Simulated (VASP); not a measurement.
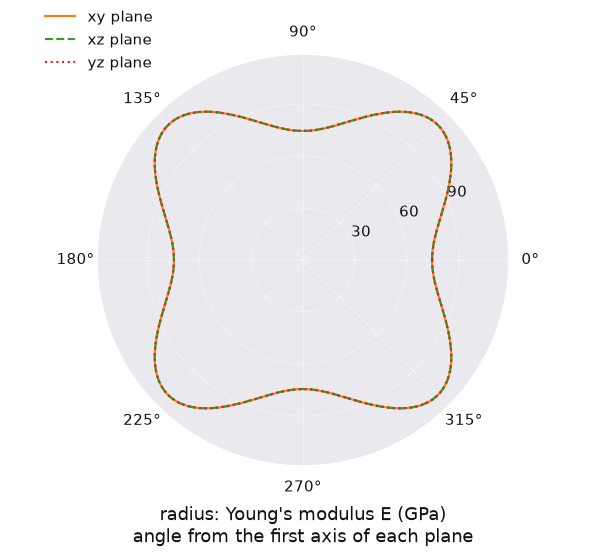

The picture above shows the Young's modulus as a function of direction in the xy, xz and yz planes.

Calculation (VASP 6.6.1): plane-wave DFT, no spin polarisation; elastic constants in Voigt order on the axes of the given cell. Level: LDA.

Question: For which of these solids was it computed?
A. BaTiO₃, P4mm (No. 99), 12.4 Å³/atom
B. ZrC, Fm-3m (No. 225), 12.4 Å³/atom
C. AlN, P6_3mc (No. 186), 10.2 Å³/atom
D. AlAs, F-43m (No. 216), 22.4 Å³/atom

Answer: D, AlAs: E along x, y, z: 74.4, 74.4, 74.4 GPa. The others give: BaTiO₃, E along x, y, z: 283, 283, 156 GPa; ZrC, E along x, y, z: 510, 510, 510 GPa; AlN, E along x, y, z: 329, 329, 324 GPa.

For BaTiO₃, limits of the calculation: imaginary modes.

Cost: 4 timed runs behind this (inputs of 2 to 5 atoms) needed 70 s to 62 min of wall time each, on one MPI rank of various AMD EPYC and Intel Xeon processors. The hosts were shared with other jobs.
